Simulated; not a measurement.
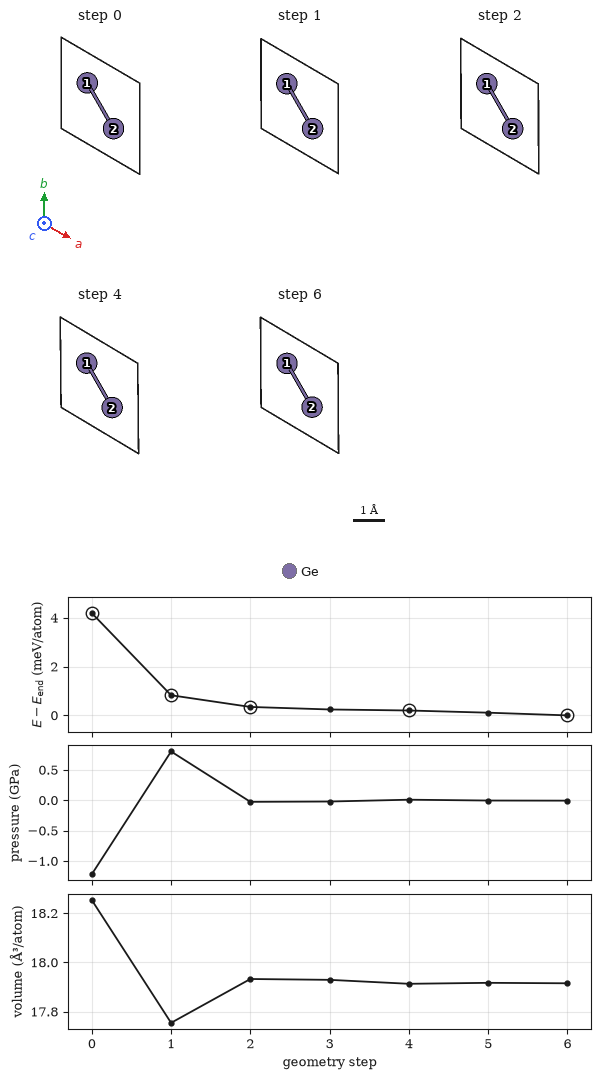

Frames of a relaxation of crystalline Ge (set up in Cmcm), marked on the history of the run. Style: ball-and-stick. Shown: the cell of the calculation, along the c axis.

The run lets cell and atoms move.

Theory: Kohn-Sham DFT of a periodic cell, LDA, built-in PAW.

Input
```yaml
crystal:
  lattice:
    - [1.488052925, -2.59468961, 0.0]
    - [1.488052925, 2.59468961, 0.0]
    - [0.0, 0.0, 4.72759579]
  atoms:
    - { symbol: Ge, position: [0.33344663, 0.66655337, 0.25] }
    - { symbol: Ge, position: [0.66655337, 0.33344663, 0.75] }
hamiltonian:
  xc: lda
  pseudopotentials: { kind: paw }
kpoints:
  mp_grid: { grid: [10, 10, 6] }
scf:
  occupations: { method: fermi_dirac, width: 0.05 }
  max_iter: 5
output:
  forces: true
  stress: true
  eigenvalues: true
relax:
  f_tol: 0.01
  max_steps: 40
  cell: { stress_tol: 0.05 }
```

Command:
```bash
dft run input.yaml --threads 2 --pin off --max-ram 5632MiB --backend cpu --events-out ev --progress --plain --runs-dir out
```

What happens along the run?

Answer. The relaxation stopped without meeting its thresholds, so the last structure isn't shown to be converged. The input was poor on purpose: too few SCF iterations. The largest moves relative to the cell, 0.031 Å, are those of Ge1 and Ge2. Ge1 goes along [1 −1 0]. The drawn cell changes as follows: a = b 2.991 → 2.958 Å (−1.1 %), c 4.728 → 4.783 Å (+1.2 %), γ 120.3° → 121.1°; the volume changes by −1.9 %. Among the contacts that change: Ge1–Ge1 2.976 → 2.909 Å, Ge1–Ge1 (another image) 2.991 → 2.958 Å, Ge1–Ge2 2.924 → 2.947 Å, Ge1–Ge2 (another image) 2.928 → 2.907 Å. The space group stays Cmcm (No. 63). Over 6 geometry steps the energy falls by 4.2 meV per atom. Largest force component: 0.00037 eV/Å at the start, 0.0095 eV/Å at the end. Pressure: −1.22 GPa at the start and −0.01 GPa at the end. Cost: 15 s on 2 threads of Arm Neoverse V2, on a shared host, peak memory 0.35 GiB. From step 0 to 1: volume −2.7 %, energy −3.4 meV per atom. From step 1 to 2: volume +1.0 %, energy −0.5 meV per atom. From step 2 to 4: Ge atoms move most (0.02 Å), volume −0.1 %, energy −0.1 meV per atom. From step 4 to 6: energy −0.2 meV per atom.
